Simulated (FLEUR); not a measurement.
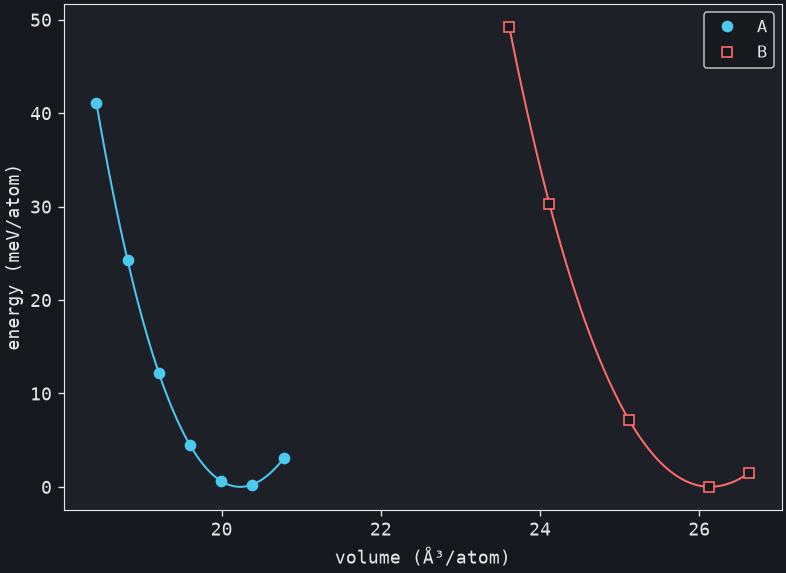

The figure compares two calculations of the energy against volume, each curve from its own zero. The first is for ZnS, space group P6_3mc (No. 186).

The cell holds 4 atoms.

Computed with FLEUR MaX-R8.1 (later development tree): all-electron LAPW DFT, no spin polarisation; energies at scaled volumes of the given cell, shape and fractions fixed, counted from the fit's minimum, third-order Birch-Murnaghan fit. Level: PBE.

```
         setting                          value
          k mesh                          8×8×5
     occupations                    Fermi–Dirac
  smearing width                        0.05 eV
      potentials                   all electron
program settings  basis FLAPW, kmax 4.51 1/bohr
```

In the second, Zn is replaced by Cd on all its sites, which gives CdS in the same structure.

### Which of A and B is the second calculation, and what did the change do?

B. The equilibrium volume rises from 20.23 to 26.14 Å³/atom (+29 %) and the bulk modulus falls from 69.1 to 53.5 GPa (−23 %).

For ZnS, limits of the calculation: the atomic fractions, and in a volume scan the shape, are frozen while scaling, which makes layered, chain and framework solids too stiff.

For CdS, limits of the calculation: small basis for a fit; the atomic fractions, and in a volume scan the shape, are frozen while scaling, which makes layered, chain and framework solids too stiff.

V0 and the bulk modulus come from third-order Birch–Murnaghan fits.
